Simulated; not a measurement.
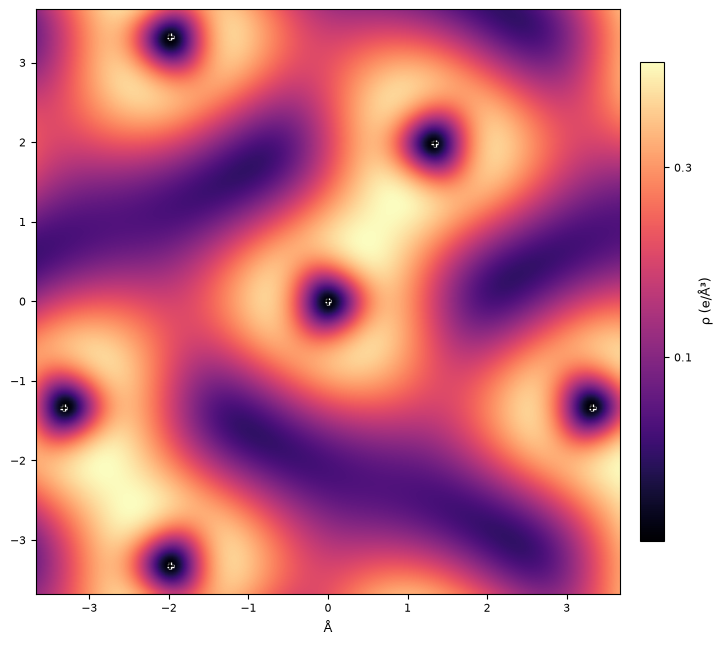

The valence electron density on a plane through atoms (crosses mark nuclei in the plane).

Computed with an electronic-structure code, DFT r2SCAN, scalar-relativistic, plane waves, PAW.

Candidates:
A. Si, a = 6.65 Å, b = 6.65 Å, c = 6.65 Å, α = 90.00°, β = 90.00°, γ = 90.00°. Space group Ia-3.
B. AlNi$_{2}$, a = 3.98 Å, b = 3.98 Å, c = 4.91 Å, α = 90.00°, β = 90.00°, γ = 120.00°. Space group P-3m1; a cell that goes back to a database of computed crystals (as listed there, or changed since), not necessarily the ambient phase; computed without spin polarisation.
C. TiO, a = 4.06 Å, b = 4.06 Å, c = 4.06 Å, α = 90.00°, β = 90.00°, γ = 90.00°. Space group Pm-3m; a cell that goes back to a database of computed crystals (as listed there, or changed since), not necessarily the ambient phase; spin-polarised.

Which candidate gave the map?

Answer. Candidate A: Si on the (100) plane of the conventional cell, which holds Si. Si–Si (2.39 Å): ρ at the midpoint is about 0.54 e/Å³.

Wall time of the runs: r2SCAN cell relaxation (8 atoms), 54 s on 2 threads of Arm Neoverse V1; r2SCAN single point (2 runs, 6 atoms), 1.7 to 3.2 min each on one thread of Intel Xeon Platinum 8259CL (Skylake/Cascade Lake). This isn't a like-for-like benchmark. The hosts were shared with other jobs. The program was a development build.
